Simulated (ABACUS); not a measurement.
## Geometry relaxation of AgBr (part 3 of 3)

Continued. System: AgBr (2 atoms in the cell). Method: Kohn-Sham DFT of a periodic cell, PBE, PseudoDojo NC SR 0.5 PBE standard, no spin polarisation (ABACUS 3.10.1); cutoff 1360.57 eV, 7×7×7 k-mesh, fermi-dirac of 0.05 eV. The structure derives from an entry of the Crystallography Open Database.

Geometry of the input (Å; fractional positions):
```
0.0000  2.8702  2.8702
2.8702  0.0000  2.8702
2.8702  2.8702  0.0000
Ag 0.0000  0.0000  0.0000
Br 0.5000  0.5000  0.5000
```

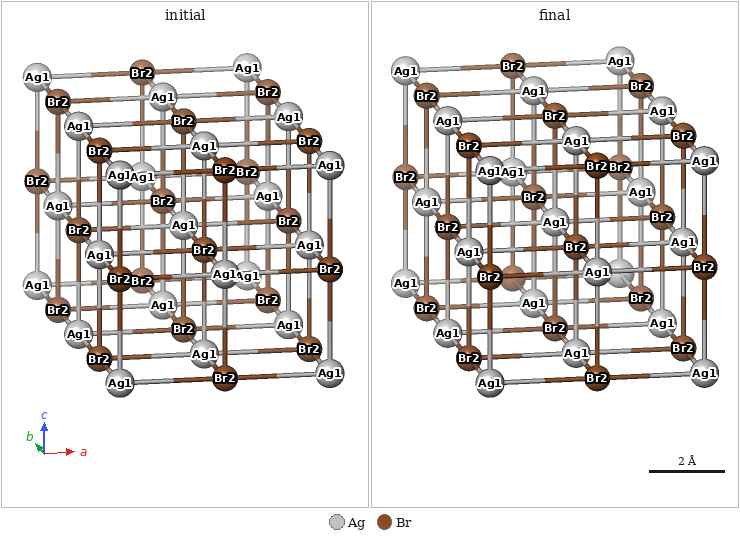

Fig. 1: Before (left) and after (right) the relaxation, at one scale (ball-and-stick view of the cell 4 times as large as that of the calculation, set on its symmetry axes, repeated 1 × 2 × 1, seen slightly off an axis). Over 1 geometry step the energy falls by 26.7 meV per cell of the calculation. All forces vanish by symmetry, so only the cell relaxes. Pressure: 2.94 GPa at the start and −0.04 GPa at the end. The atoms keep their places relative to the cell (all moves are under 0.005 Å). The drawn cell changes as follows: a = b = c 5.740 → 5.865 Å (+2.2 %); the volume changes by +6.6 %. Among the contacts that change: Ag1–Br2 2.870 → 2.932 Å. The space group stays Fm-3m (No. 225). (Atoms are counted from 1 in the order of the input.)

## Key numbers

- outcome: converged
- space group (tolerance 0.01 Å): Fm-3m (225)
- electrons treated: 26
- free energy: −4646.9573 eV
- Fermi energy: 7.651 eV
- pressure: −0.04 GPa
- final volume: 50.43 Å³
- largest force (length of the vector) at the end: under 0.001 eV/Å
- final cell: a = 4.147 Å, b = 4.147 Å, c = 4.147 Å, α = 60.00°, β = 60.00°, γ = 60.00°
- wall time: 5.7 s (CPU time 21 s)
- peak memory: 0.4 GiB

## Remarks

Points of doubt noted for this run: home made orbitals.

Hardware: 4 MPI ranks of AMD EPYC 9R14 (Zen 4). The host was shared with other jobs.
